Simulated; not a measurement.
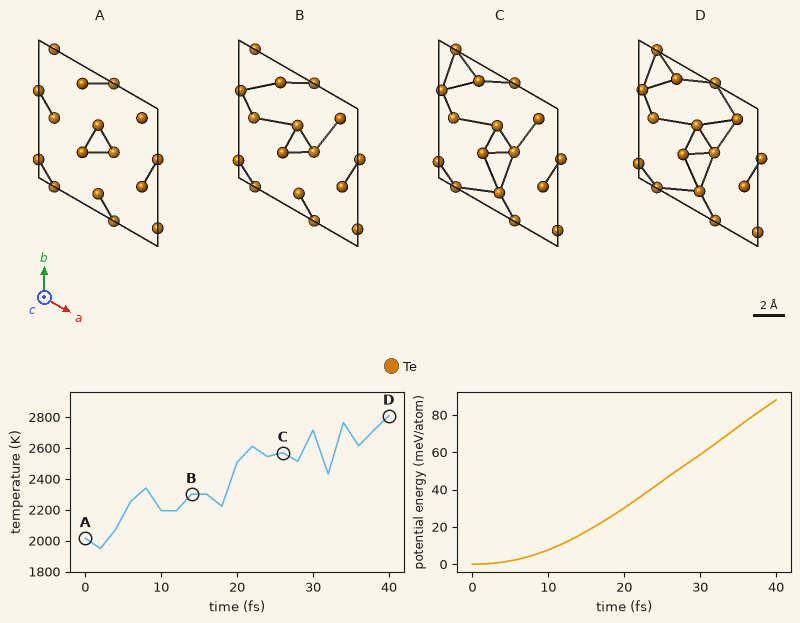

First-principles dynamics of a 12-atom cell of Te (built on the database structure type), 40 fs long. Frames (A at 0 fs, B at 14 fs, C at 26 fs, D at 40 fs) and the history of the run. A ball-and-stick model of the simulation cell, seen along the c axis. Bonds to atoms that aren't drawn are left out.

These are results of DFT, PBEsol, plane waves, PAW, not measurements. Run with plane-wave cutoff 420 eV; k-point mesh 3 × 3 × 2; Fermi-Dirac smearing 0.19 eV; Langevin thermostat (NVT); set temperature 2200 K; time step 2 fs.

Q: What do the frames and curves show?

A: In the second half of the run the atoms are, in the root-mean-square, this far from where they began (common drift taken out): Te 0.19 Å. The run lasts only 40 fs, too short to tell vibration from diffusion. Over the second half the temperature averages 2618 K (spread ±114 K). The potential energy still changes at the end, so equilibrium isn't shown. The potential energy in the second half lies on average 59.0 meV per atom above the first frame.

Cost: 7.1 min on 4 threads of Arm Neoverse N1, on a shared host, peak memory 1.6 GiB.
